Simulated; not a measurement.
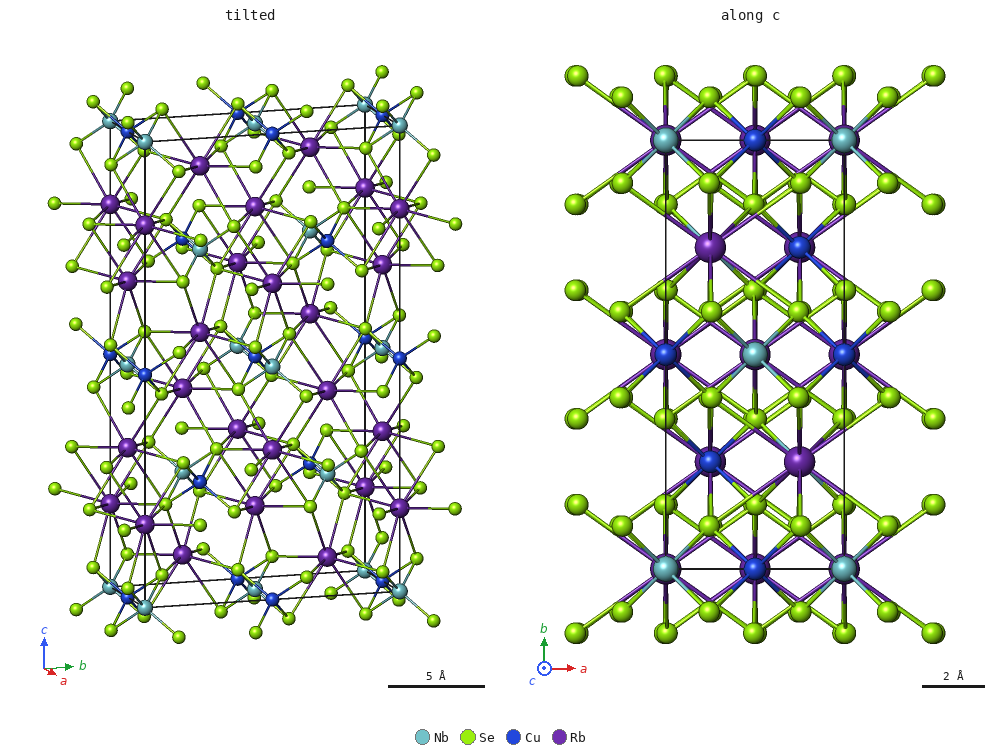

A ball-and-stick picture of a crystal structure, seen slightly off an axis and along the c axis. The lines enclose the conventional unit cell; boundary atoms appear with their images. A few atoms beyond the faces are included.

Chemical formula Rb₂NbCuSe₄. It belongs to space group Fddd (No. 70) and has a face-centred orthorhombic lattice. Content of the cell: 16 Rb, 8 Nb, 8 Cu, 32 Se (Z = 8). Nb is linked to four Se in a tetrahedral arrangement at about 2.4 Å. Each Se has four Rb, one Nb and one Cu (about 3.6 to 3.8 Å to Rb, 2.4 Å to Nb, 2.5 Å to Cu). Cu is linked to four Se in a tetrahedral arrangement at about 2.5 Å. Each Rb has eight Se at about 3.6 to 3.8 Å. Not all metal-metal contacts are counted. With all bonds counted the structure is a three-dimensional framework. Leaving out the bonds to Rb, what remains is NbCuSe4 chains along [100].

Note that this is a measured structure from the Crystallography Open Database, scaled to 102.6 % of the listed volume, and that it hasn't been relaxed. It was set up as input for a calculation with the program.
